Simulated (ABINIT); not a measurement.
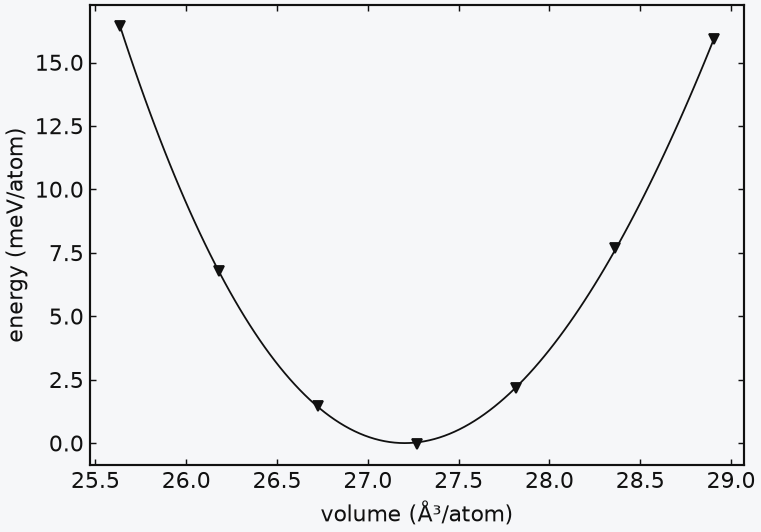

The picture above shows the energy against volume for SnSe, space group Fm-3m (No. 225).

Starting cell:
```
CELL_PARAMETERS angstrom
0.00000 3.01000 3.01000
3.01000 0.00000 3.01000
3.01000 3.01000 0.00000
ATOMIC_POSITIONS crystal
Sn 0.00000 0.00000 0.00000
Se 0.50000 0.50000 0.50000
```

Method: plane-wave DFT, no spin polarisation; energies at scaled volumes of the given cell, shape and fractions fixed, counted from the fit's minimum, third-order Birch-Murnaghan fit (ABINIT 10.8.3). Level: r2SCAN.

- k mesh: 8×8×8
- occupations: Fermi–Dirac
- smearing width: 0.05 eV
- potentials: JTH PAW PBE v2.0
- wave cutoff: 707.5 eV
- program settings: ecut fine grid 1306.15 eV

This calculation gives: equilibrium volume 27.20 Å³/atom and bulk modulus 52.9 GPa.

Now Sn is replaced by Ca on all its sites, which gives CaSe in the same structure. The second calculation uses wave cutoff 625.8619 eV. Predict the effect.

The equilibrium volume falls from 27.20 to 26.12 Å³/atom (−4.0 %) and the bulk modulus falls from 52.9 to 51.3 GPa (−3.0 %).

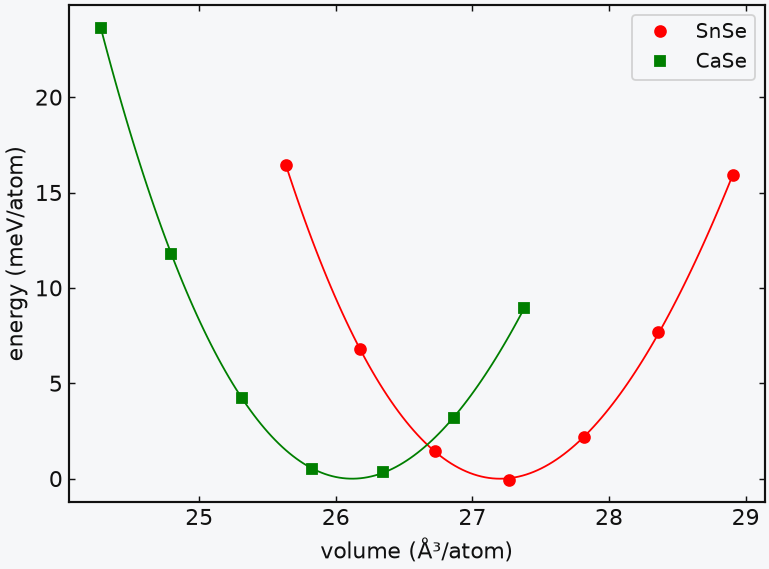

The two results together.

For both, limits of the calculation: pressures at fixed basis lie under the slope of the energies.

V0 and the bulk modulus come from third-order Birch–Murnaghan fits.

Time and hardware: of two timed runs behind this (r2SCAN equation of state; inputs of 2 atoms), the shorter took 2.5 min of wall time and the longer 4.9 min, on 1 to 4 threads or MPI ranks of AMD EPYC 9R45 (Zen 5) or Arm Neoverse V2. Launch command of the longer: `abinit run.abi > log 2>&1`. The hosts were shared, so the times are rough.
